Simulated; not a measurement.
**InAgS2: phonon calculation**

The run: phonon calculation of InAgS2 (R-3m, 4 atoms in the cell). Method and program: DFT, PBEsol, plane waves, PAW.

The structure derives from an entry of the Crystallography Open Database. The run did not end well. The geometry comes from this level: PBEsol. Figures and captions count atoms from 1; the log counts them from 0 in places.

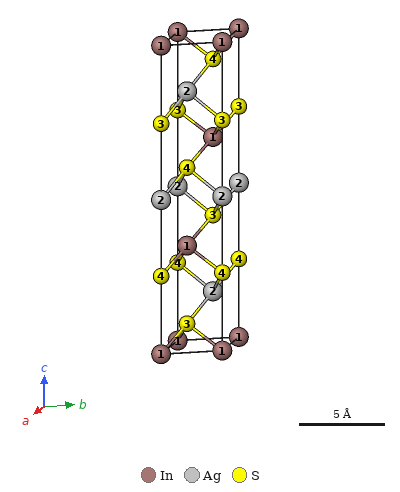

*The structure (ball-and-stick view of the cell 3 times as large as that of the calculation, set on its symmetry axes, seen slightly off an axis; atoms are numbered from 1 in the order of the input).*

Near neighbours in the crystal (not all of them lie inside the picture): In has 6 S at 2.64 Å; Ag has 6 S at 2.71 Å; S has 3 Ag at 2.71 Å and 3 In at 2.64 Å.

### Input file
```yaml
crystal:
  lattice:
    - [1.8799470841, 1.0853879551, 6.2611179178]
    - [-1.8799470841, 1.0853879551, 6.2611179178]
    - [0.0, -2.1707759101, 6.2611179178]
  atoms:
    - { symbol: In, position: [0.0, 0.0, 0.0] }
    - { symbol: Ag, position: [0.5, 0.5, 0.5] }
    - { symbol: S, position: [0.7470810087, 0.7470810087, 0.7470810087] }
    - { symbol: S, position: [0.2529189913, 0.2529189913, 0.2529189913] }
kpoints:
  mp_grid: { grid: [6, 6, 6] }
hamiltonian:
  xc: pbesol
scf:
  occupations: { method: fixed }
phonons:
  method: dfpt
  dielectric: true
  qpoints: [[0, 0, 0]]
  rigid_motions: translations
```

Run on 2 threads of an x86-64 CPU, shared host.

Run as:
```bash
dft run input.yaml --threads 2 --pin off --max-ram 2211MiB --backend cpu --events-out ev --progress --plain --runs-dir out
```

### The program's output
```
Engine: dft, x86_64-unknown-linux-gnu
Pseudopotentials: kind: paw
Pseudopotential: In, paw, valence charge 13, recommended cutoff 420 eV (normal), In.paw
Pseudopotential: Ag, paw, valence charge 19, recommended cutoff 420 eV (normal), Ag.paw
Pseudopotential: S, paw, valence charge 6, recommended cutoff 420 eV (normal), S.paw
Functional definition: PBEsol
  exchange = pbesol_x
  correlation = pbesol_c
Crystal: 4 atoms, lattice volume = 76.654 Å³
Basis set: ecut = 420 eV, 1497 PW (Γ), exchange–correlation on 90×90×90 points (8 copies of the dense FFT grid, shifted against one another)
Bands: 27, of which v1, the nominal top of the filled ones, is band 22 counted from 1 (21 counted from 0)
Symmetry: 12 space group operations
k-points: 68 of 216 (irreducible under 2 space group operations, time reversal used)
Non-local potential: In, projectors of the file, l = 0: 2, l = 1: 2, l = 2: 2, l = 3: 2
Non-local potential: Ag, projectors of the file, l = 0: 3, l = 1: 2, l = 2: 2, l = 3: 1
Non-local potential: S, projectors of the file, l = 0: 2, l = 1: 2, l = 2: 2
PAW form: soft (Blöchl's): semilocal exchange-correlation on the pseudo side does not see the compensation charge
PAW frozen core: In, regenerated for the run's functional, and the local potential with it (the file was generated under x = pbe(κ = 0.804, μ = 0.2195149727645171), c = pbe(β = 0.06672455060314922))
PAW frozen core: Ag, regenerated for the run's functional, and the local potential with it (the file was generated under x = pbe(κ = 0.804, μ = 0.2195149727645171), c = pbe(β = 0.06672455060314922))
PAW frozen core: S, regenerated for the run's functional, and the local potential with it (the file was generated under x = pbe(κ = 0.804, μ = 0.2195149727645171), c = pbe(β = 0.06672455060314922))
PAW one-centre angular grid: In, 590 points (default); XC on 64 Gauss nodes
PAW one-centre angular grid: Ag, 590 points (default); XC on 64 Gauss nodes
PAW one-centre angular grid: S, 110 points (default); XC on 64 Gauss nodes
Initial density: superposition of atomic densities (neutral atoms: chi_scale 0, normalization atom), corrected by the library's trained network
Initial wavefunctions: pseudopotential atomic-orbital guess
Functional: x = pbesol(κ = 0.804, μ = 0.12345679012345678), c = pbesol(β = 0.046)
SCF iter   1: F=—  HF=-14818.988899 eV  |F-HF|=—  |Δ(HF+E_count)|=         —  Δρ=6.20e-3  dr2=3.51e-2  ethr=1.77e-3  ⟨swp⟩=5.0  Hψ=6484  notcnv=0  defer=200
preconditioner: auto → Resta (q_TF=auto, 2.487 Å⁻¹)  ε∞=5.7  [insulator: Δε(μ)=0.020 eV  Ē_g=11.795 eV  n_scr=22 (ndim 8)  ℏωp=25.4 eV  f_vac=0.000  ε∞_Penn≈5.7]
SCF iter   2: F=—  HF=-14818.980038 eV  |F-HF|=—  |Δ(HF+E_count)|=   8.86e-3  Δρ=2.35e-3  dr2=5.44e-3  ethr=7.97e-5  ⟨swp⟩=2.2  Hψ=3171  notcnv=0  defer=204
SCF iter   3: F=—  HF=-14818.978606 eV  |F-HF|=—  |Δ(HF+E_count)|=   1.43e-3  Δρ=7.56e-4  dr2=4.75e-4  ethr=1.24e-5  ⟨swp⟩=2.1  Hψ=2710  notcnv=0  defer=204
SCF iter   4: F=—  HF=-14818.978564 eV  |F-HF|=—  |Δ(HF+E_count)|=   4.19e-5  Δρ=3.03e-4  dr2=6.78e-5  ethr=1.08e-6  ⟨swp⟩=2.6  Hψ=3048  notcnv=0  defer=184
SCF iter   5: F=—  HF=-14818.978583 eV  |F-HF|=—  |Δ(HF+E_count)|=   1.90e-5  Δρ=5.13e-5  dr2=1.83e-6  ethr=1.54e-7  ⟨swp⟩=2.5  Hψ=2745  notcnv=0  defer=68
SCF iter   6: F=—  HF=-14818.978606 eV  |F-HF|=—  |Δ(HF+E_count)|=   2.31e-5  Δρ=1.64e-5  dr2=1.92e-7  ethr=4.15e-9  ⟨swp⟩=2.0  Hψ=2919  notcnv=0  defer=68
SCF iter   7: F=—  HF=-14818.978606 eV  |F-HF|=—  |Δ(HF+E_count)|=   1.22e-7  Δρ=3.41e-6  dr2=7.93e-9  ethr=4.37e-10  ⟨swp⟩=2.0  Hψ=2983  notcnv=0  defer=68
SCF iter   8: F=—  HF=-14818.978606 eV  |F-HF|=—  |Δ(HF+E_count)|=   8.72e-9  Δρ=7.71e-7  dr2=3.65e-10  ethr=1.80e-11  ⟨swp⟩=2.0  Hψ=2570  notcnv=0  defer=68
SCF iter   9: F=-14818.978606 eV  HF=-14818.978606 eV  |F-HF|=3.64e-12  |Δ(HF+E_count)|=  1.86e-10  Δρ=1.30e-7  dr2=1.57e-11  ethr=1.00e-12  ⟨swp⟩=10.9  Hψ=11284  notcnv=0
SCF 1 converged in 9 iterations: F = -14818.978606 eV  dr2 = 1.57e-11
  greatest PAW one-centre occupation: 1.001 electrons in one spin orbital (limit 2), on the Ag atom at site 1 (counted from 0), in its partial waves of l = 0
NSCF: frozen V_eff on 68 k-points
NSCF: frozen V_eff on 68 k-points
NSCF: frozen V_eff on 32 k-points
WARN: response: filled and empty bands overlap between k-points by at least 0.153207 eV. The response is that of the bands as a fill by count takes them. With its lowest levels filled, this crystal is a metal, whose carriers screen fields and displacements
DFPT response loops at Γ: preconditioner auto → Resta (q_TF=auto, 2.487 Å⁻¹)  ε∞=28.9 (no band partly filled); β = 1.00, the filter's whole step (`scf.mixing.beta` (0.50) is not read by the response loops at its default; to damp them type it under 1.00, their step now; it binds the ground state too); Broyden in place of MSR1
── the response to a field inside a basis, on 18×18×18 k-points: an SCF that follows is theirs, and a resumed run solves both again ──
── the response to a field inside a basis, on 18×18×18 k-points: an SCF that follows is theirs, and a resumed run solves both again ──
── the response to a field inside a basis, on 16×16×16 k-points: an SCF that follows is theirs, and a resumed run solves both again ──
Bands: 23, of which v1, the nominal top of the filled ones, is band 22 counted from 1 (21 counted from 0)
k-points: 408 of 4096
Initial density: handed on by an earlier stage of this run
Initial wavefunctions: pseudopotential atomic-orbital guess (no wavefunctions were taken with the density)
Eigensolver: Dense (408 Hₖ)
SCF iter   1: F=—  HF=-14818.973510 eV  |F-HF|=—  |Δ(HF+E_count)|=         —  Δρ=3.20e-4  dr2=4.86e-5  ethr=1.00e-1
preconditioner: auto → Resta (q_TF=auto, 2.487 Å⁻¹)  ε∞=8.7  [insulator: Δε(μ)=0.007 eV  Ē_g=9.179 eV  n_scr=22 (ndim 8)  ℏωp=25.4 eV  f_vac=0.000  ε∞_Penn≈8.7]
SCF iter   2: F=—  HF=-14818.973503 eV  |F-HF|=—  |Δ(HF+E_count)|=   6.99e-6  Δρ=1.74e-4  dr2=1.33e-5  ethr=1.10e-7
SCF iter   3: F=—  HF=-14818.973502 eV  |F-HF|=—  |Δ(HF+E_count)|=   1.30e-6  Δρ=3.68e-5  dr2=9.79e-7  ethr=3.02e-8
SCF iter   4: F=-14818.973501 eV  HF=-14818.973501 eV  |F-HF|=2.73e-8  |Δ(HF+E_count)|=   1.32e-7  Δρ=1.09e-5  dr2=7.75e-8  ethr=2.23e-9
SCF 1 converged in 4 iterations: F = -14818.973501 eV  dr2 = 7.75e-8
── the response to a field inside a basis, on 14×14×14 k-points: an SCF that follows is theirs, and a resumed run solves both again ──
k-points: 280 of 2744
Eigensolver: Dense (280 Hₖ)
SCF iter   1: F=—  HF=-14818.973420 eV  |F-HF|=—  |Δ(HF+E_count)|=         —  Δρ=3.22e-4  dr2=4.92e-5  ethr=1.00e-1
preconditioner: auto → Resta (q_TF=auto, 2.487 Å⁻¹)  ε∞=8.7  [insulator: Δε(μ)=0.001 eV  Ē_g=9.177 eV  n_scr=22 (ndim 8)  ℏωp=25.4 eV  f_vac=0.000  ε∞_Penn≈8.7]
SCF iter   2: F=—  HF=-14818.973413 eV  |F-HF|=—  |Δ(HF+E_count)|=   7.05e-6  Δρ=1.75e-4  dr2=1.34e-5  ethr=1.12e-7
SCF iter   3: F=—  HF=-14818.973412 eV  |F-HF|=—  |Δ(HF+E_count)|=   1.32e-6  Δρ=3.76e-5  dr2=1.02e-6  ethr=3.04e-8
SCF iter   4: F=-14818.973411 eV  HF=-14818.973411 eV  |F-HF|=2.69e-8  |Δ(HF+E_count)|=   1.43e-7  Δρ=1.09e-5  dr2=7.86e-8  ethr=2.31e-9
SCF 1 converged in 4 iterations: F = -14818.973411 eV  dr2 = 7.86e-8
DFPT response loops at Γ: preconditioner auto → none (the input reference at scf.mixing.eps_inf says where Resta's filter doesn't serve); β = 0.50; Broyden in place of MSR1
response: filled and empty bands overlap between k-points by at least 0.099757 eV. The response is that of the bands as a fill by count takes them. With its lowest levels filled, this crystal is a metal, whose carriers screen fields and displacements
WARN: field response: the 6×6×6 k-mesh looks too coarse for the field response at k = (0.1667, -0.5000, -0.5000), direct gap 0.746 eV: take ε∞, Z* and everything formed from them as unconverged in the mesh. The response there varies over an interband length of 4.29 Å as this mesh's differences read it, which a coarse mesh reads short; the mesh's real-space period, 22.6 Å, is under 14 times that, 60.0 Å: for the points inside a basis, 18×18×18, there was no room: memory limit exceeded: the `scf loop` phase needs 2.79 GiB against the run's memory maximum of 2.16 GiB; else type a denser kpoints.mp_grid, and compare
DFPT response loops at Γ: preconditioner auto → Resta (q_TF=auto, 2.487 Å⁻¹)  ε∞=28.9 (no band partly filled); β = 1.00, the filter's whole step (`scf.mixing.beta` (0.50) is not read by the response loops at its default; to damp them type it under 1.00, their step now; it binds the ground state too); Broyden in place of MSR1
Step failed. What follows is not a result of the run: it is the report of the run's own solve, on kpoints, which converged after 9 SCF iterations.
Free energy (F): -14818.978606 eV
Harris-Foulkes:  -14818.978606 eV  (|F-HF|=3.64e-12)
Internal energy: -14818.978606 eV  (E = F + TS)
E sigma→0 (E₀):  -14818.978606 eV
Fermi energy:    10.291669 eV
--- Per-component energies (eV) ---
  E_band       = -317.516409
  E_kinetic    = 985.566139
  E_local      = -4267.948337  (includes V_loc(G=0)·N_el)
  E_nonlocal   = 512.757754
  E_hartree    = 1845.196342
  E_xc         = -588.052608
  E_vxc        = -507.429941  (∫ρ·V_xc dr)
  E_paw        = -9091.594416  (= ΣΔE_a)
  E_vpaw       = -730.855042  (= ΣTr[D̂ρ^β])
  E_aug_tail   = 0.000324  (compensation charges beyond the density's cutoff)
  E_ewald      = -4215.586345
  E_core_change = 0.682540  (= ΣΔE_core)
  E_smearing   = -0.000000  (= −TS)
  E_closure    = 0.000000  (closes the sum)
  Σ components = -14818.978606   (vs F -14818.978606, Δ=0.00e0)
--- Band table (eV; the first three rows and the last of 68) ---
  k-point 0: bands = ["-80.4114", "-43.9691", "-43.9364", "-43.9364", "-4.0196", "-4.0196", "-3.9710", "-3.8814", "-3.8814", "-3.5816", "-2.1909", "3.7646", "6.1689", "6.1689", "7.0161", "7.0161", "7.0630", "8.8435", "8.8926", "8.8926", "10.1761", "10.1761", "10.7918", "13.0503", "15.2491", "15.2491", "16.9578"]
  k-point 1: bands = ["-80.4114", "-43.9690", "-43.9374", "-43.9366", "-4.1618", "-3.9961", "-3.9369", "-3.9056", "-3.8764", "-3.3261", "-1.9222", "4.0500", "5.9279", "6.1767", "6.7193", "6.9606", "7.0815", "7.7379", "8.3380", "8.8875", "9.3227", "9.7632", "12.4882", "13.6066", "14.9049", "16.0501", "17.4466"]
  k-point 2: bands = ["-80.4113", "-43.9688", "-43.9395", "-43.9372", "-4.3964", "-3.9730", "-3.9520", "-3.8666", "-3.8406", "-2.6533", "-1.4723", "4.2686", "5.4603", "5.8651", "6.0307", "6.6587", "7.0775", "7.1251", "7.7323", "8.7747", "9.1113", "9.3371", "12.2505", "13.7818", "15.5076", "16.3797", "16.9239"]
  k-point 67: bands = ["-80.4114", "-43.9691", "-43.9364", "-43.9364", "-4.0193", "-4.0193", "-3.9690", "-3.8812", "-3.8812", "-3.2686", "-2.6806", "5.3188", "5.6982", "6.1375", "6.1375", "7.0093", "7.0093", "7.6528", "9.1695", "9.1695", "9.8213", "9.8213", "12.7053", "13.3875", "16.2573", "16.2573", "16.6259"]
End of that report.
Error: ε∞ and Z* were refused: bands filled by count may cross between the k-points, where they have no such tensors (the overlap found is 0.153207 eV). If they only come close, use a denser `kpoints.mp_grid`
The harmonic force constants that this run solved are whole in [file]
```

### What the run reported

```json
{"quantity": "outcome", "value": "ended with an error"}
{"quantity": "space group (tolerance 0.01 Å)", "value": "R-3m (166)"}
{"quantity": "wall time", "value": "7.4 min (CPU time 14 min)"}
{"quantity": "peak memory", "value": "2.1 GiB"}
```

The run ended with an error: “ε∞ and Z* were refused: bands filled by count may cross between the k-points, where they have no such tensors (the overlap found is 0.153207 eV). If they only come close, use a denser `kpoints.mp_grid`” Notes on the run: filled and empty bands overlap; the k-point mesh is coarse for the field response.
